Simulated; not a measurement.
The coordinates of a crystal:

```
B N
1.0
     2.55239    0.00000    0.00000
    -1.27620    2.21044    0.00000
     0.00000    0.00000   13.25412
B N
6 6
Direct
  0.00000 0.00000 0.37340
  0.66667 0.33333 0.21617
  0.33333 0.66667 0.53064
  0.00000 0.00000 0.84511
  0.66667 0.33333 0.68787
  0.33333 0.66667 0.05893
  0.33333 0.66667 0.41271
  0.00000 0.00000 0.25548
  0.66667 0.33333 0.56995
  0.33333 0.66667 0.88442
  0.00000 0.00000 0.72718
  0.66667 0.33333 0.09824
```

### Work out the structure from the coordinates.

The stoichiometry is BN. The symmetry is that of P3m1 (No. 156), on a primitive hexagonal lattice. The cell comprises 6 formula units: 6 B, 6 N. With all contacts inside bonding distance counted, the coordination numbers are B 3 to 4 (mean 3.8) and N 3 to 4 (mean 3.8). The contacts within bonding distance build BN layers parallel to (001).

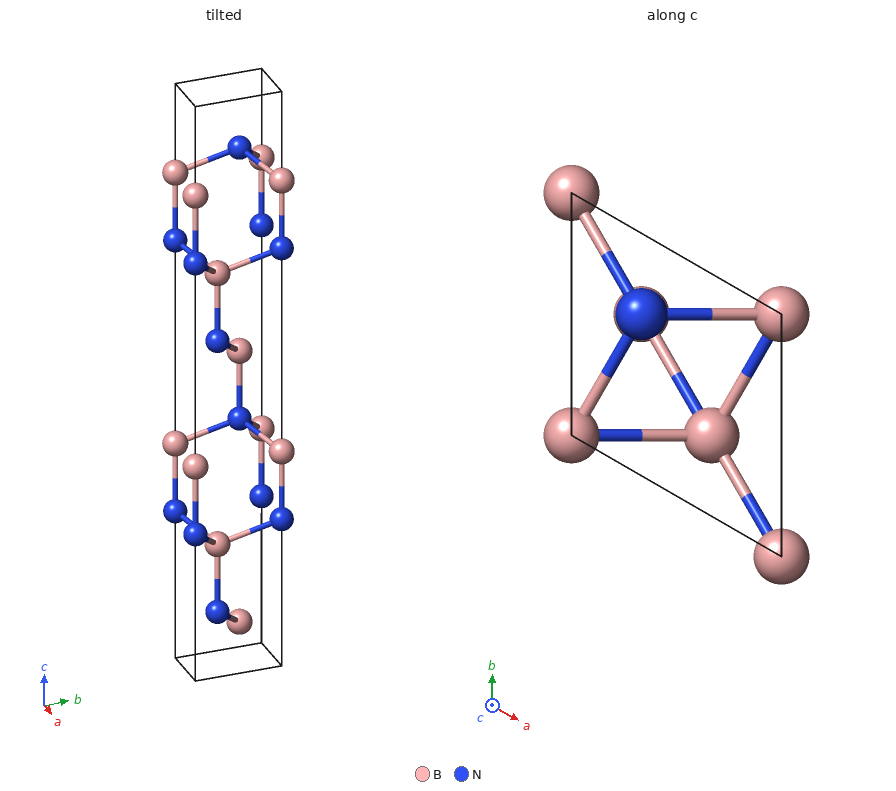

The crystal in a ball-and-stick representation, seen slightly off an axis and along the c axis. Atoms at the boundary of the conventional unit cell (the box) are drawn once for each face, edge or corner they touch.

Its origin is a structure listed in the Materials Project. The crystal was then opened or pressed together across a cut. It was run through an electronic-structure code as a DFT input.

At this level of theory the cell isn't at rest (stretched, at -7 GPa and force components up to 1.6 eV/Å), so its distances can differ from those at equilibrium, the more so the softer the solid.

Timing: the r2SCAN single point behind this (12 atoms in its input) took 8.9 s (wall time) on 2 threads of Arm Neoverse V2, with a peak memory of 0.47 GiB. Launch command: `dft run input.yaml --threads 2 --pin off --max-ram 5120MiB --backend cpu --events-out ev --progress --plain --runs-dir out`. The host was shared, and the program was a development build.
